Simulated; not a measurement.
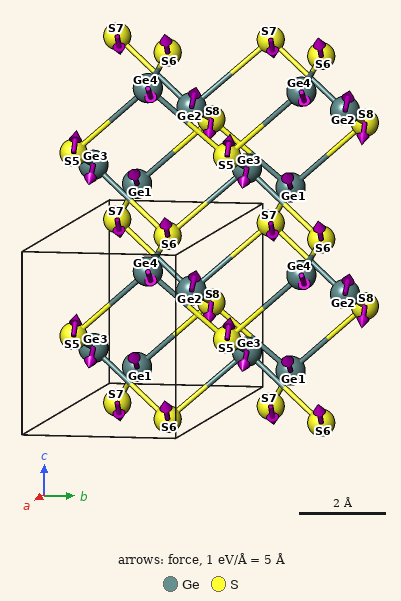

Starting geometry of solid GeS (set up in Pnma) with the computed forces as purple arrows. Style: ball-and-stick. Shown: the cell of the calculation, repeated 1 × 2 × 2 with one cell outlined, slightly off an axis.

These are results of DFT, r2SCAN, plane-wave PAW, default files, scalar-relativistic, not measurements.

Input file:
```yaml
crystal:
  lattice:
    - [10.481, 0.0, 0.0]
    - [0.0, 3.646, 0.0]
    - [0.0, 0.0, 4.299]
  atoms:
    - { symbol: Ge, position: [0.1221, 0.25, 0.1277] }
    - { symbol: Ge, position: [0.3779, 0.75, 0.6277] }
    - { symbol: Ge, position: [0.6221, 0.25, 0.3723] }
    - { symbol: Ge, position: [0.8779, 0.75, 0.8723] }
    - { symbol: S, position: [0.8495, 0.25, 0.5023] }
    - { symbol: S, position: [0.6505, 0.75, 0.0023] }
    - { symbol: S, position: [0.3495, 0.25, 0.9977] }
    - { symbol: S, position: [0.1505, 0.75, 0.4977] }
kpoints:
  mp_grid: { grid: [3, 9, 8] }
scf:
  occupations: { method: fermi_dirac, width: 0.01 }
hamiltonian:
  xc: r2scan
  pseudopotentials: { kind: paw }
output:
  forces: true
  stress: true
  populations: true
  efg:
    quadrupole_moments_barn: { Ge: -0.196, S: -0.0694 }
    contact_densities: true
relax:
  f_tol: 0.02
  max_steps: 60
```

Command:
```bash
dft run input.yaml --threads 1 --pin off --max-ram 3072MiB --backend cpu --events-out ev --progress --plain --runs-dir out
```

> What follows when this structure is relaxed?

It isn't relaxed: the largest force vector, on Ge atoms, is 0.14 eV/Å. The final displacements follow the starting forces only in part (cosine between the two patterns 0.52). The largest moves, 0.033 Å, are those of S5, S6, S7 and S8. S8 goes roughly along −c. Largest moves by element: S 0.033 Å, Ge 0.021 Å. The lattice vectors keep their values. Near-neighbour distances that change, for instance: Ge1–S7 2.448 → 2.430 Å, Ge1–S8 2.438 → 2.428 Å. The space group stays Pnma (No. 62). After 3 geometry steps the energy has fallen by 1.0 meV per atom. The largest force component goes from 0.11 to 0.011 eV/Å.

Time and hardware: the run behind this (8 atoms in its input) took 3.2 min of wall time on one thread of Arm Neoverse V2, with a peak memory of 1.1 GiB. The host was shared with other jobs. The program was a development build.
